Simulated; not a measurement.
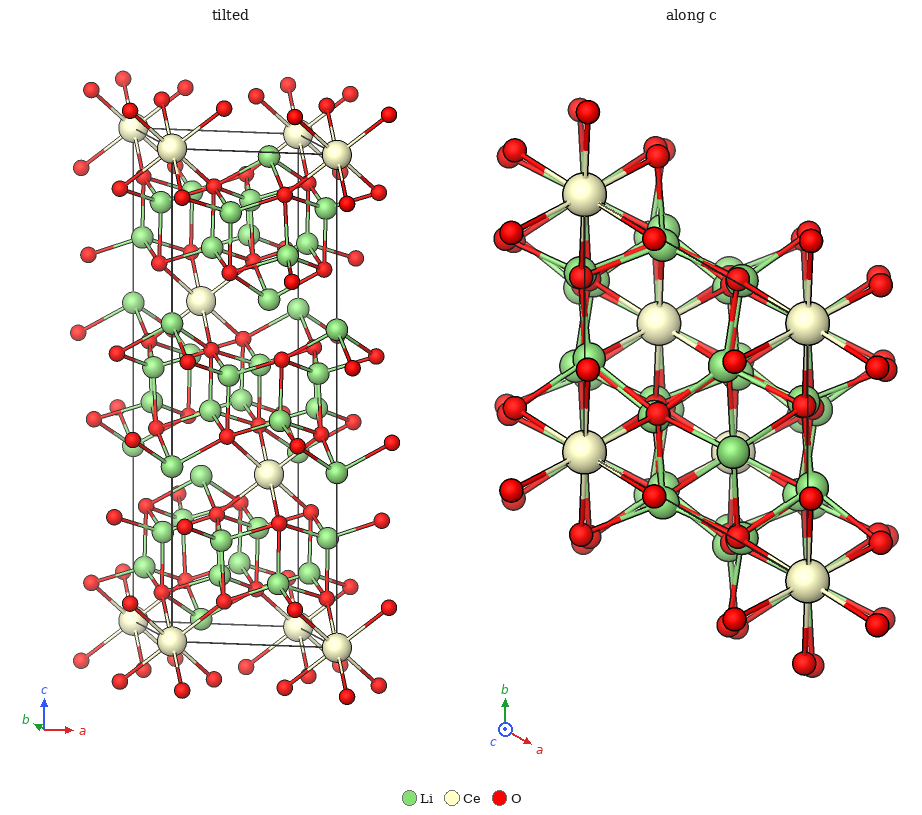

Ball-and-stick representation of a periodic structure, projected slightly off an axis and along the c axis. Atoms at the boundary of the conventional unit cell (the box) are drawn once for each face, edge or corner they touch. A few atoms beyond the faces are included.

The composition is Li₈CeO₆.

Question: What does the coordination shell of Ce look like?

Answer: Each Ce has six O in an octahedral arrangement.

Question: To which atoms is each O bonded?

Answer: Five Li and one Ce.

Question: Describe the bonded network.

Answer: With all bonds counted the structure is a three-dimensional framework. Leaving out the bonds to Li, what remains is separate CeO6 groups.

Starting structure: a structure listed in the Materials Project. Earlier steps of the study may have refined or changed the cell and positions. It was the input of a calculation with the program.

The run behind this (15 atoms in its input) took 6.4 s (wall time) on one thread of Intel Xeon Platinum 8488C (Sapphire Rapids), with a peak memory of 0.52 GiB. The host was shared with other jobs. The program was a development build.
